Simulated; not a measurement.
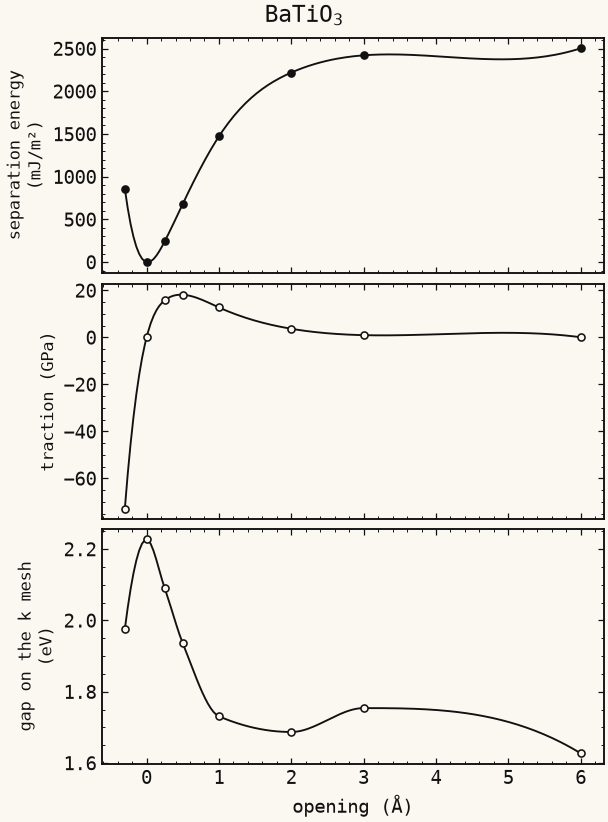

**Figure.** Separation energy, traction and gap on the k mesh against opening for BaTiO₃, space group Pm-3m (No. 221).

The energy levels off at about 2500 mJ/m², the work of separating the two rigid halves, or 1250 mJ/m² for each new face on average. The energy rises on both sides of the starting structure, which is therefore the lowest of these points. The separation energy is 857.9 mJ/m² at opening −0.30 Å and 2503.9 mJ/m² at 6.00 Å; the lowest computed point is at opening 0.00 Å (0.0 mJ/m²), in a single well. The traction goes from −72.88 GPa at opening −0.30 Å to 0.07 GPa at 6.00 Å, not monotonically, with a high of 18.15 GPa at 0.50 Å. The gap on the k mesh stays open and runs from 1.976 eV at opening −0.30 Å to 1.627 eV at 6.00 Å, with its largest value, 2.227 eV, at 0.00 Å.

Calculation: rigid opening of a crystal across a plane by lengthening cell vector c along the normal, one cut a cell, unrelaxed, by plane-wave density functional theory with PAW datasets, free energies less that of the undisturbed cell; scalar-relativistic. Level: r2SCAN, no spin polarisation.

- wave cutoff: 500 eV
- k mesh: 7×7×3
- occupations: Gaussian
- smearing width: 0.05 eV
- k shift: (0, 0, 0) (mesh steps)
- start: relaxed
- height of the cut: 0 (fraction of cell vector c)

Structure:
```xyz
15
Lattice="-3.9940 0.0000 0.0000 0.0000 -3.9940 0.0000 0.0000 0.0000 11.9823" Properties=species:S:1:pos:R:3 pbc="T T T"
Ba    0.0000   -3.9940   10.9836
Ba    0.0000   -3.9940    2.9954
Ba    0.0000   -3.9940    6.9895
Ti   -1.9970   -1.9970    0.9983
Ti   -1.9970   -1.9970    4.9924
Ti   -1.9970   -1.9970    8.9865
O    -1.9970   -1.9970    2.9954
O    -1.9970   -1.9970    6.9895
O    -1.9970   -1.9970   10.9836
O    -1.9970    0.0000    0.9983
O    -1.9970    0.0000    4.9924
O    -1.9970    0.0000    8.9865
O    -3.9940   -1.9970    0.9983
O    -3.9940   -1.9970    4.9924
O    -3.9940   -1.9970    8.9865
```

Limits of the calculation: odd k mesh can miss points on the zone edge.

Cost: 8 of the runs behind this (r2SCAN single point; inputs of 15 atoms) needed 20 to 73 s of wall time each (median 39 s), on 2 threads of Arm Neoverse V1. Launch command: `dft run input.yaml --threads 2 --pin off --max-ram 5120MiB --backend cpu --events-out ev --progress --plain --runs-dir out`. The hosts were shared, and the program was a development build.
